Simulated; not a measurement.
## Electronic structure of C in real space

```
CELL_PARAMETERS angstrom
2.55529 0.00000 0.00000
-1.27764 2.21295 0.00000
0.00000 0.00000 8.34550
ATOMIC_POSITIONS crystal
C 0.66667 0.33333 0.84375
C 0.33333 0.66667 0.34375
C 0.66667 0.33333 0.65625
C 0.33333 0.66667 0.15625
C 0.00000 0.00000 0.90625
C 0.00000 0.00000 0.40625
C 0.00000 0.00000 0.59375
C 0.00000 0.00000 0.09375
```

Space group P6₃/mmc; not relaxed (largest force 0.3 eV/Å); computed pressure about 15 GPa in this cell.

Method: Kohn-Sham DFT of a periodic cell, exchange-only PBE, built-in PAW.

The density is the valence pseudo-density of a PAW calculation; it isn't the true density close to the nuclei.

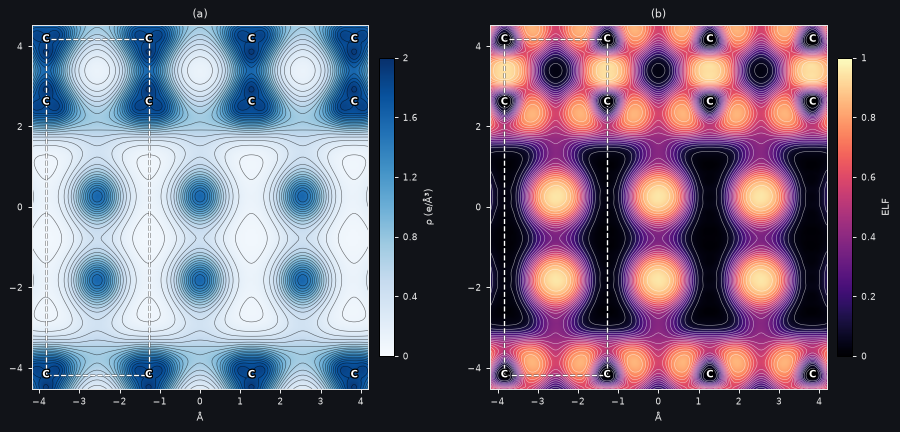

Figure 1. (a) valence electron density; (b) electron localisation function on the (100) plane of the conventional cell.

What do the fields say about this system?

Answer. The section cuts through C sites. Atoms just off the plane (C, 0.7 Å away) can leave unmarked features too. C–C (1.56 Å): ρ is about 1.6 e/Å³ halfway; the ELF peaks at about 0.95 between the atoms; a shared electron pair. Between the atoms the lowest density in this plane is 0.06 e/Å³.

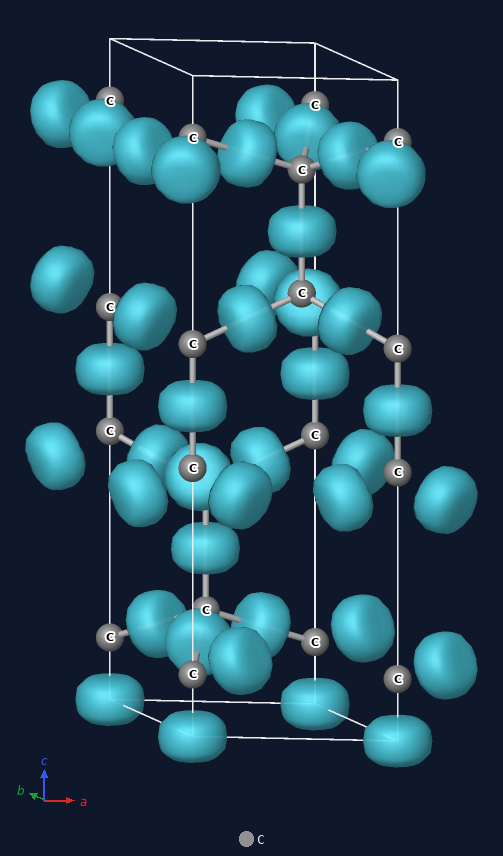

Figure 2. Isosurface of the ELF at 0.8 (cyan), seen at an oblique angle. Core shells and regions of very low density are left out. Sticks mark near contacts.

Where are the electrons localised?

Answer. The ELF exceeds this value in 16 regions between bonded C–C atoms (shared pairs), counted in one cell of 8 atoms. Any copies at cell faces, edges or corners count once.

Does the calculation give a band gap?

Answer. It is gapped, with a Kohn–Sham gap of 4.7 eV at the computed k-points (the band edges may lie off the mesh, which would make the gap smaller).

Run time: the run behind this (8 atoms in its input) needed 2.3 s (wall time) on 2 threads of Arm Neoverse V1, with a peak memory of 0.33 GiB. Command: `dft run input.yaml --threads 2 --pin off --max-ram 5120MiB --backend cpu --events-out ev --progress --plain --runs-dir out`. The host was shared with other jobs. The program was a development build.
